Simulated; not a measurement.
# Si4C4O: single-point calculation (part 2 of 2)

Si4C4O (slab, 9 atoms in the cell); DFT PBEsol, scalar-relativistic, plane waves, PAW, PAW set soft_1, spin-polarised; cutoff 420 eV, 9×6×1 k-mesh, Gaussian smearing of 0.05 eV, collinear spins. The structure derives from an entry of the Crystallography Open Database.

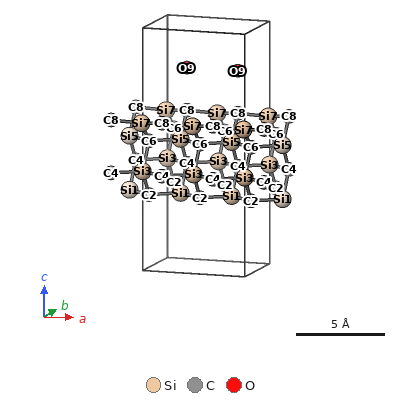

*The input geometry (ball-and-stick view of the 2 × 1 repeat of the cell, with the vacuum cut short, seen slightly off an axis; neighbours outside the cell are drawn fainter; atoms are numbered from 1 in the order of the input). An atom can appear more than once, as a periodic image.*

```
WARN: The output density's exchange-correlation potential varies sharply where the density is thin. Do not read a vacuum level from v_tot or v_xc, or from such a field of the output density. On a cell that repeats whose density bears no net charge and no dipole along the vacuum's axis use v_es (v_loc + v_h of the components); under efield.dipole_correction with no amplitude use v_es + v_field, which holds any external_charges[].barrier, or the levels of the report's work_function block, which leave it out; under a non-zero efield.amplitude the vacuum is tilted and has no level; on a cell that repeats and bears such a dipole with no correction it is tilted too, and efield.dipole_correction with no amplitude gives each side of its ramp a level where efield: is served; in a cell that repeats whose density bears a net charge (total_charge, or a fill off its count) it is curved and has none; of a slab under crystal.periodic whose density bears no net charge use v_es, which has a level on each side, short of where the two are joined; of another it falls or rises all the way out and has none; of a slab beside external_charges read slab_vacuum_level instead, which it has where they leave it neutral. The grid or the basis barely resolves most such structure, and the values can differ between equally converged runs; as a rule a tighter scf.convergence.dr2_threshold does not remove it. Where the density itself ripples (under the LDA too) a higher basis.ecutwfc lessens it. The files hold the spikes' plane waves up to the density's cutoff. Files: v_tot_of_output_density and the like, and their columns of v_z.tsv (output.write_potential); v_xc_of_output_density and the like, and their columns of v_comp_z.tsv (output.write_potential_components). Measured: with its Gaussian average of σ = 0.25 Å subtracted twice, the exchange-correlation potential is over 0.1 eV at 617 of the grid points where the equally averaged density (valence and model cores) is under 1e-3 e/Å³, and 0.649 eV at the most among them, at an averaged density of 9.0e-4 e/Å³. The input density's (outcome.potential() and, of a run that writes arrays, v_tot and v_xc) is over 0.1 eV, so measured, at 454 points of its own thin density, 0.648 eV at the most. See output.write_potential in the manual, Limitations
SCF converged after 24 iterations
Magnetization: 2.0466 μB (20.0233 up, 17.9767 down)
Absolute magnetization: 2.1029 μB (∫|ρ↑−ρ↓|, with the PAW one-centre terms)
Spin contamination: 0.0350 ħ² per cell (⟨S²⟩ above its minimum at these occupations)
Per-site moments (μB) at R_I (Å): [(0.011564507648345468, 0.7782017913803606), (0.01701256271822908, 0.7782017913803606), (0.0008631664801268487, 0.7782017913803606), (0.0073037034501571485, 0.7782017913803606), (0.003930150384883085, 0.763350069412551), (0.006939475595622968, 0.7562685507096517), (0.0033855103387690215, 0.7334788989835032), (0.07271430420792198, 0.7334788989835032), (1.7020502702216487, 1.0188750004519207)]
Free energy (F): -4024.469425 eV
Harris-Foulkes:  -4024.469425 eV  (|F-HF|=6.23e-8)
Internal energy: -4024.465394 eV  (E = F + TS)
E sigma→0 (E₀):  -4024.467409 eV
Entropy (-TS):   -0.004031 eV (-0.448 meV/atom)
Fermi energy:    -1.203088 eV
Dipole field:    D = -0.113506 V/Å  (p = -0.181967 e·Å, saw-weighted, corrected)
Work function:   Φ+ = 7.3901 eV   Φ− = 4.9369 eV
Levels:          The Fermi level and band energies are counted from a zero that moves with the ramp; work functions are not
--- Per-component energies (eV) ---
  E_band       = -289.186747
  E_kinetic    = 675.669130
  E_local      = -14598.649798  (includes V_loc(G=0)·N_el)
  E_nonlocal   = 236.552656
  E_hartree    = 6993.706960
  E_xc         = -479.435760
  E_vxc        = -510.578693  (∫ρ·V_xc dr)
  E_paw        = -2529.478991  (= ΣΔE_a)
  E_vpaw       = -77.471273  (= ΣTr[D̂ρ^β])
  E_aug_tail   = 0.000895  (compensation charges beyond the density's cutoff)
  E_efield     = 0.010327  (sawtooth field / dipole correction)
  E_vefield    = -2.116751  (∫n·V_field dr)
  E_ewald      = 5676.913255
  E_core_change = 0.245933  (= ΣΔE_core)
  E_smearing   = -0.004031  (= −TS)
  E_closure    = -0.000000  (closes the sum)
  Σ components = -4024.469425   (vs F -4024.469425, Δ=0.00e0)
--- Forces (eV/Å), atoms counted from 1 ---
  atom   1  Si     0.00000000    -2.74864064     1.85346275
  atom   2  C      0.00000000     1.77856380    -0.44345270
  atom   3  Si     0.00000000     0.33482684    -1.22646336
  atom   4  C      0.00000000     0.64052950    -0.10802759
  atom   5  Si     0.00000000    -0.14604557    -0.17205638
  atom   6  C      0.00000000    -0.14069199     0.04721764
  atom   7  Si     0.00000000     0.24775134     0.62864039
  atom   8  C      0.00000000     0.01005102     0.13080478
  atom   9  O      0.00000000     0.02367645    -0.71018434
  max |Σ_I F_I| component: 5.88e-5 eV/Å
--- Band table (eV; the first three rows and the last of 40) ---
  k-point 0 ↑: bands = ["-18.8540", "-17.1006", "-15.1856", "-13.0015", "-12.2091", "-9.5898", "-8.2331", "-6.8419", "-6.3998", "-5.2111", "-5.2110", "-4.9036", "-3.9565", "-3.9107", "-3.5803", "-3.3229", "-2.8480", "-2.7136", "-1.9710", "-1.6495", "-0.2496", "0.2114", "1.7469", "2.4196", "3.2157", "4.2097", "4.7799", "4.9817", "5.4403"]
  k-point 1 ↑: bands = ["-18.8519", "-16.9249", "-15.0437", "-13.3329", "-12.7198", "-9.0577", "-8.7409", "-6.9420", "-5.6684", "-5.3735", "-5.0843", "-4.6731", "-3.9640", "-3.8956", "-3.6281", "-3.3201", "-2.9750", "-2.3173", "-2.1410", "-1.9099", "-0.1810", "0.4438", "1.6394", "2.6330", "3.4198", "4.2655", "4.5513", "4.9595", "5.6270"]
  k-point 2 ↑: bands = ["-18.8478", "-16.4064", "-14.6643", "-14.4151", "-13.2203", "-9.3397", "-8.5067", "-7.0119", "-5.4908", "-4.7689", "-4.7300", "-4.2571", "-3.9183", "-3.7951", "-3.6065", "-3.3596", "-3.2767", "-2.4521", "-2.1454", "-1.7359", "-0.4632", "0.9142", "1.6970", "3.1933", "3.8206", "4.2379", "4.3513", "5.3012", "5.7051"]
  k-point 19 ↓: bands = ["-15.6788", "-13.7220", "-13.5995", "-12.4670", "-11.7496", "-10.4521", "-9.9491", "-9.0032", "-8.6146", "-6.4271", "-6.2121", "-5.3938", "-5.0216", "-3.9921", "-3.8164", "-2.3914", "-1.8176", "-1.5688", "-1.1454", "-0.8115", "0.1457", "0.4204", "3.3513", "3.8574", "4.1516", "4.5968", "4.8181", "5.1953", "5.4335"]
--- Löwdin populations: 9 sites ---
  site symbol       q [e]    m [muB]
     0     Si      3.0620     0.0484
     1      C      4.8500     0.0297
     2     Si      3.0109     0.0010
     3      C      4.8915     0.0113
     4     Si      2.9919     0.0103
     5      C      4.9261     0.0121
     6     Si      2.8752    -0.0050
     7      C      4.8180     0.1194
     8      O      6.1269     1.8138
  spilling = 0.011772 (of n_electrons = 38.000000)
```

### File populations.tsv
```
# site	symbol	l	j	q_up	q_dn
# orbitals = lowdin
# n_electrons = 38.000000
# spilling = 0.011772
0	Si	0_3S	-	0.555473	0.543776
0	Si	1_3P	-	0.999742	0.963041
1	C	0_2S	-	0.623753	0.621300
1	C	1_2P	-	1.816134	1.788864
2	Si	0_3S	-	0.481270	0.479817
2	Si	1_3P	-	1.024694	1.025122
3	C	0_2S	-	0.594332	0.588666
3	C	1_2P	-	1.857066	1.851418
4	Si	0_3S	-	0.471479	0.471222
4	Si	1_3P	-	1.029640	1.019598
5	C	0_2S	-	0.579946	0.577595
5	C	1_2P	-	1.889144	1.879368
6	Si	0_3S	-	0.490372	0.491656
6	Si	1_3P	-	0.944741	0.948480
7	C	0_2S	-	0.610132	0.581170
7	C	1_2P	-	1.858580	1.768144
8	O	0_2S	-	0.996908	0.993945
8	O	1_2P	-	2.973443	1.162641
```

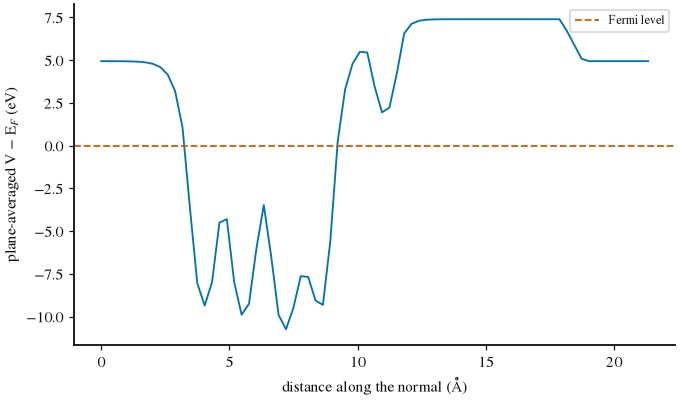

*Plane average of the electrostatic potential energy of an electron across the cell, from the Fermi level.*

The vacuum level lies 7.39 eV above the Fermi level on the upper side and 4.94 eV on the lower.

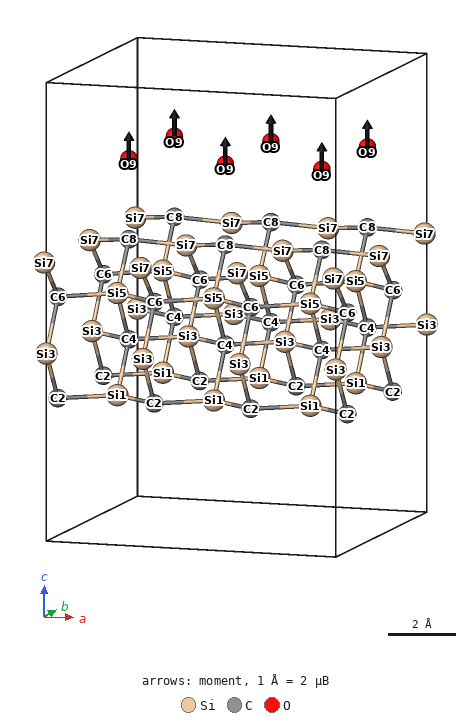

*Magnetic moments of the sites as black arrows (ball-and-stick view of the 3 × 2 repeat of the cell, with the vacuum cut short, seen slightly off an axis; atoms are numbered from 1 in the order of the input); small moments hardly show. The run is collinear, so the axis drawn is arbitrary.*

Site moments: O9 (1.70 μB); C8 (0.07 μB). They are counted near the atoms and needn't add up to the moment of the cell.

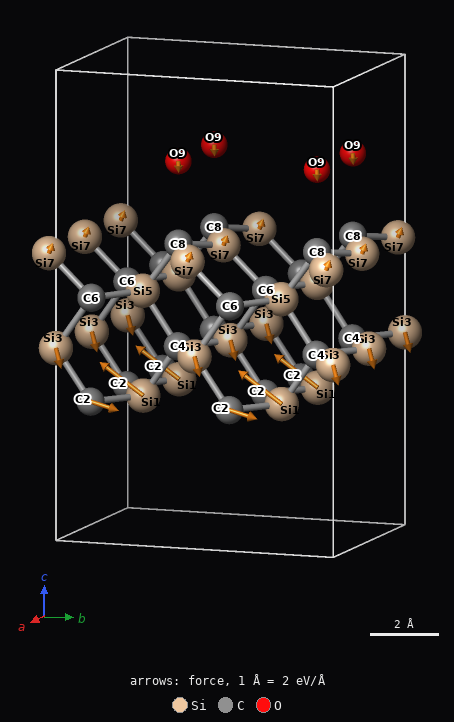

*Forces on the atoms as orange arrows (ball-and-stick view of the 2 × 2 repeat of the cell, with the vacuum cut short, seen slightly off an axis; atoms are numbered from 1 in the order of the input); the smallest are left out.*

The largest act on Si1 (3.32 eV/Å); C2 (1.83 eV/Å); Si3 (1.27 eV/Å). The geometry is not a stationary point of this energy.

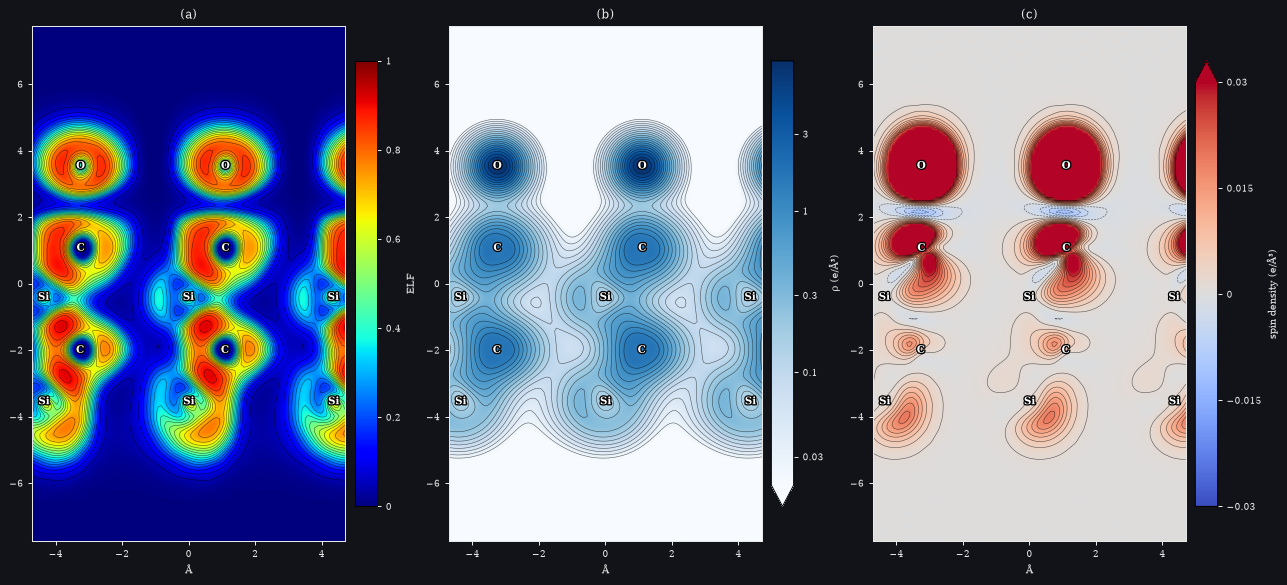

*(a) ELF; (b) valence electron density; (c) magnetisation density (up minus down) on the (100) plane of the calculation cell, a cut from vacuum to vacuum.*

The section cuts through Si, C and O sites. Si–C (1.89 Å): the density is about 0.86 e/Å³ at the midpoint; the ELF peaks at about 0.90 between the atoms, which marks a shared electron pair. The density dies away to nearly zero in the vacuum. The largest spin moments sit on O: +1.7 μB in one cell of 9 atoms: a single local moment. The cell of the calculation (9 atoms) carries 2.0 μB net. In a PAW calculation such maps are meaningful between the atoms, not at the nuclei.

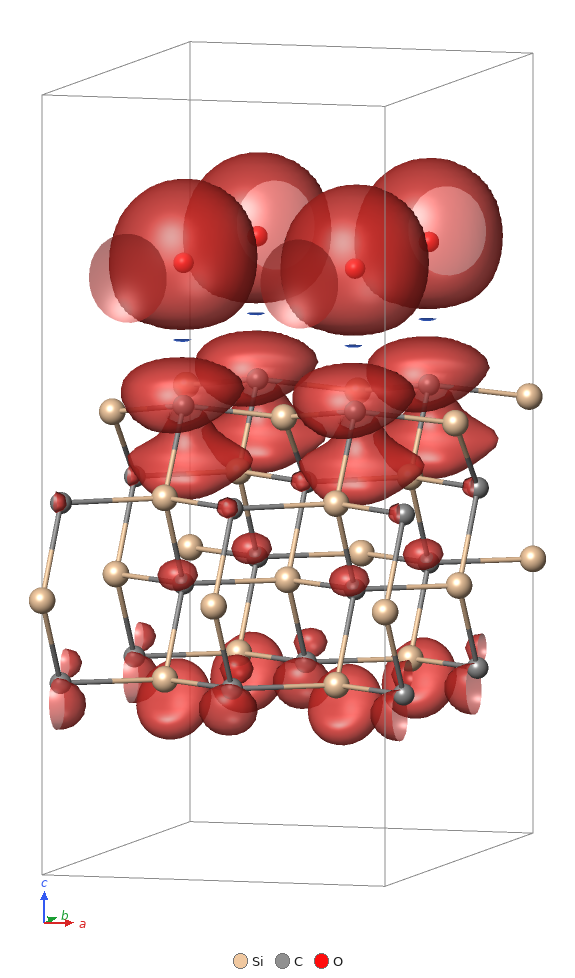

*Isosurfaces of the spin density at +0.01 (red) and −0.01 e/Å³ (blue), seen slightly off an axis. Sticks mark near contacts.*

The largest spin moments sit on O: +1.7 μB in one cell of 9 atoms: a single local moment. The cell of the calculation (9 atoms) carries 2.0 μB net.

This output came from the following input.

### The input
```yaml
crystal:
  lattice:
    - [3.0807229203, 0.0, 0.0]
    - [0.0, 4.3568001358, 0.0]
    - [0.0, 0.0, 21.6129611032]
  atoms:
    - { symbol: Si, position: [0.5, 0.5, 0.1850741313] }
    - { symbol: C, position: [0.0, 0.25, 0.1850741313] }
    - { symbol: Si, position: [0.0, 0.0, 0.256344396] }
    - { symbol: C, position: [0.5, 0.75, 0.256344396] }
    - { symbol: Si, position: [0.5, 0.4972553397, 0.3302767223] }
    - { symbol: C, position: [0.0, 0.255800227, 0.3289895861] }
    - { symbol: Si, position: [0.0, 0.9499297163, 0.3872476917] }
    - { symbol: C, position: [0.5, 0.7538498506, 0.3985090734] }
    - { symbol: O, position: [0.5, 0.7538498506, 0.5127923495], spin: 2.0 }
basis:
  ecutwfc: 420
kpoints:
  mp_grid: { grid: [9, 6, 1] }
hamiltonian:
  xc: pbesol
  pseudopotentials: { kind: paw, paw: { folder: soft_1 } }
scf:
  occupations: { method: gaussian, width: 0.05 }
output:
  forces: true
  eigenvalues: true
  populations: true
  write_density: true
  write_potential: true
  elf: true
  volumetric_format: npy
magnetization:
  spin_polarized: true
efield:
  axis: 3
  dipole_correction: true
  ramp_width: 0.04
```

Launch command:
```bash
dft run input.yaml --threads 1 --pin off --max-ram 3072MiB --backend cpu --events-out ev --progress --plain --runs-dir out
```

### Summary

```tsv
quantity	value
outcome	converged
electrons treated	38
free energy	−4024.4694 eV
work function, top face	7.39 eV
work function, bottom face	4.94 eV
Fermi energy	−1.203 eV
gap on the k-point mesh	none (metallic)
net moment of the cell	2.05 μB
integrated absolute moment	2.10 μB
work function (upper face)	7.39 eV
largest force (length of the vector)	3.315 eV/Å
hardware	1 thread of Arm Neoverse N1, 24 GiB of memory available, shared host
wall time	2.6 min
peak memory	0.57 GiB
```

### Remarks

Warnings of the run: the PAW datasets were made with another functional; the exchange-correlation potential is rough where the density is thin.
